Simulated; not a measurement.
GaN (P6_3mc, No. 186): the end point of a relaxation at fixed volume with DFT PBEsol, scalar-relativistic, plane waves, PAW.

Space group P6_3mc (No. 186). a = 3.225 Å, b = 3.225 Å, c = 5.254 Å, α = 90.00°, β = 90.00°, γ = 120.00°
| atom | site | symmetry | x | y | z |
| --- | --- | --- | --- | --- | --- |
| Ga | 2b | 3m. | 0.3333 | 0.6667 | 0.9992 |
| N | 2b | 3m. | 0.3333 | 0.6667 | 0.3758 |

Question: What will a dark-field STEM-like image along [001] show? The image is simulated as a sum over atoms of Z^1.8, blurred by a 1.10 Å probe (no channelling). The probe carries 15 % of its weight in a tail 2.5 times as wide. Shot noise and the speckle of an amorphous layer were added.

Answer: The columns repeat on a hexagonal net with a repeat of 3.22 Å (plane group p6mm). All columns are alike (Ga + N). The shortest distance between visible columns is 1.86 Å in projection. Along the beam the structure repeats every 5.25 Å (by the cell; the image doesn't show it).

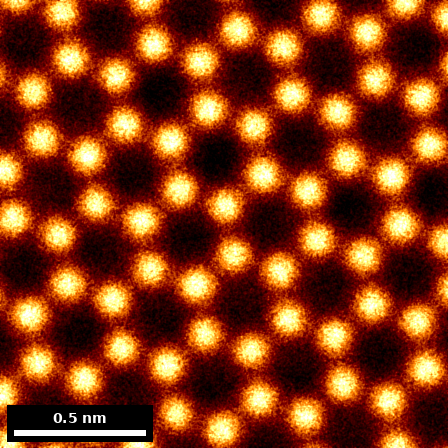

The simulated image.

The PBEsol fixed-volume relaxation behind this (4 atoms in its input) took 7.1 s of wall time on 4 threads (processor not recorded). The program was a development build.
